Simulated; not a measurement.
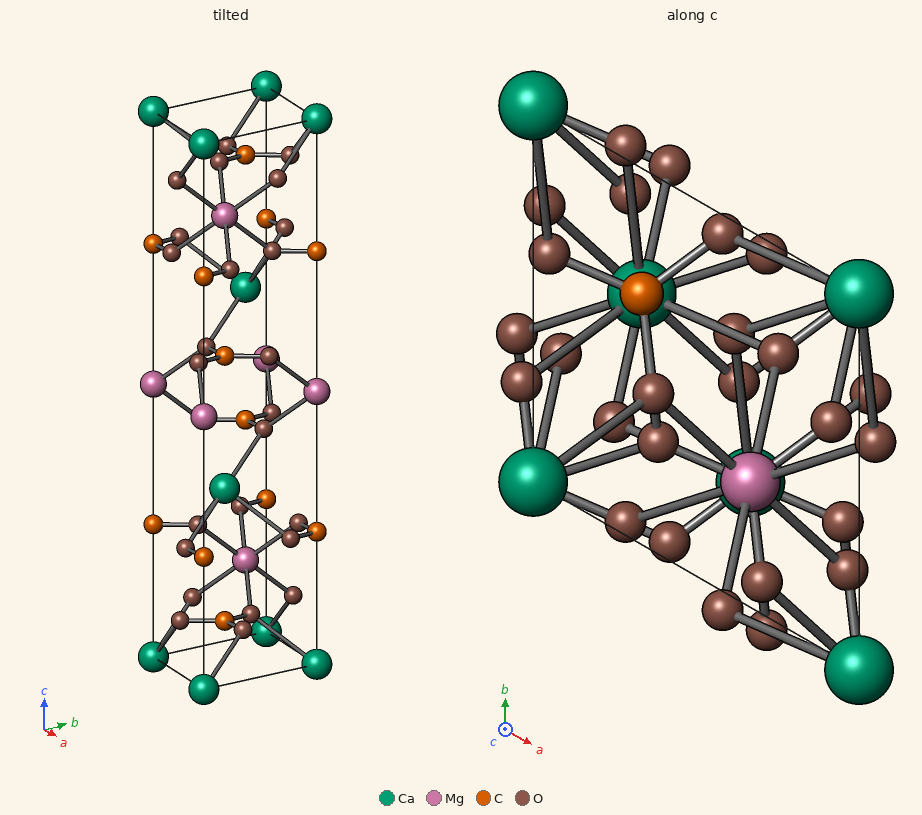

We look at a ball-and-stick model of the crystal slightly off an axis and along the c axis. The edges of the conventional unit cell are marked. Cell: a = 4.76 Å, b = 4.76 Å, c = 15.85 Å, α = 90.00°, β = 90.00°, γ = 120.00°.

About the cell: it is a measured structure from the Crystallography Open Database, scaled to 97.1 % of the listed volume, and it is unrelaxed. The program was used for an electronic-structure calculation on it.

> Characterise what is shown.

Formula: CaMgC₂O₆. It belongs to space group R-3 (No. 148) and has a rhombohedral (trigonal R) lattice. With Z = 3, the cell contains 3 Ca, 3 Mg, 6 C, 18 O. About every Ca there are six O in an octahedral arrangement at about 2.4 Å. Mg bonds to six O in an octahedral arrangement at about 2.1 Å. The C atoms are each bonded to three O in a trigonal planar arrangement at about 1.3 Å. The coordination shell of O holds one Ca, one Mg and one C in a distorted trigonal planar arrangement (about 2.4 Å to Ca, 2.1 Å to Mg, 1.3 Å to C). With all bonds counted the structure is a three-dimensional framework. Leaving out the bonds to Ca, what remains is MgC2O6 layers parallel to (001).

Electronic-structure method: unnamed code, DFT, PAW plane waves, PBE. Parameters: a cutoff energy of 420 eV, k-points about 0.26 Å⁻¹ apart, Fermi-Dirac smearing of 0.1 eV, no spin polarisation.

> Does it come out as a metal, or with a gap?

An insulator at this level, with a gap of 5.25 eV on the k-mesh.

> How are the electrons shared out in a Bader analysis?

Ca +1.63 e; Mg +1.76 e; C +2.29 e; O -1.33 e.

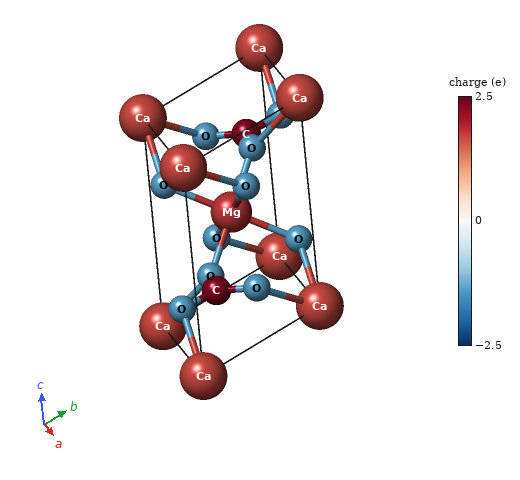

The atoms coloured by those charges. The run's cell of 10 atoms is drawn, so axes and origin can differ from the first picture.

> Is this the optimised geometry for these settings?

No. The largest force is 1.11 eV/Å, on O. The pressure is 10.0 GPa, so the cell would expand.

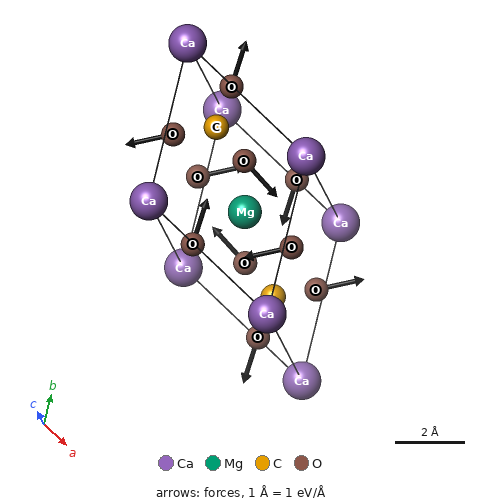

The forces as arrows. The run's cell of 10 atoms is drawn, so axes and origin can differ from the first picture.

The run behind this (10 atoms in its input) took 83 s (wall time) on one thread (processor not recorded). The program was a development build.
